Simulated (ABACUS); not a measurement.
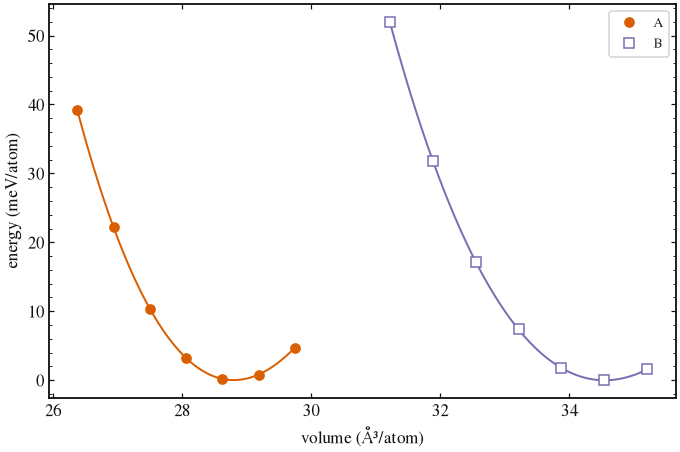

The figure compares two calculations of the energy against volume, each curve from its own zero. The first is for HgTe, space group F-43m (No. 216).

The cell holds 2 atoms.

Calculation (ABACUS 3.10.1): DFT in plane waves or numerical atomic orbitals with pseudopotentials, no spin polarisation; energies at scaled volumes of the given cell, shape and fractions fixed, counted from the fit's minimum, third-order Birch-Murnaghan fit. Level: PBEsol.

- k mesh: 7×7×7
- occupations: Fermi–Dirac
- smearing width: 0.05 eV
- potentials: PseudoDojo NC SR 0.4.1 PBEsol standard
- wave cutoff: 1129 eV
- density cutoff: 4517 eV
- program settings: basis pw

In the second, Te is replaced by Se on all its sites, which gives HgSe in the same structure. The second calculation uses wave cutoff 1183.695 eV and k mesh 8×8×8.

Question: Which of A and B is the second calculation, and what did the change do?

Answer: A. The equilibrium volume falls from 34.55 to 28.80 Å³/atom (−17 %) and the bulk modulus rises from 42.2 to 51.7 GPa (+23 %).

For both, limits of the calculation: spin-orbit coupling left out, heavy elements.

V0 and the bulk modulus come from third-order Birch–Murnaghan fits.

Time and hardware: 16 timed runs behind this (PBEsol equation of state; inputs of 2 atoms) needed 5.7 to 88 s of wall time each (median 12 s), on 4 MPI ranks of AMD EPYC 9R45 (Zen 5) or Intel Xeon Platinum 8559C (Emerald Rapids). Launch command: `OMP_NUM_THREADS=1 mpirun -np 4 abacus > log`. The hosts were shared with other jobs, which can slow a run.
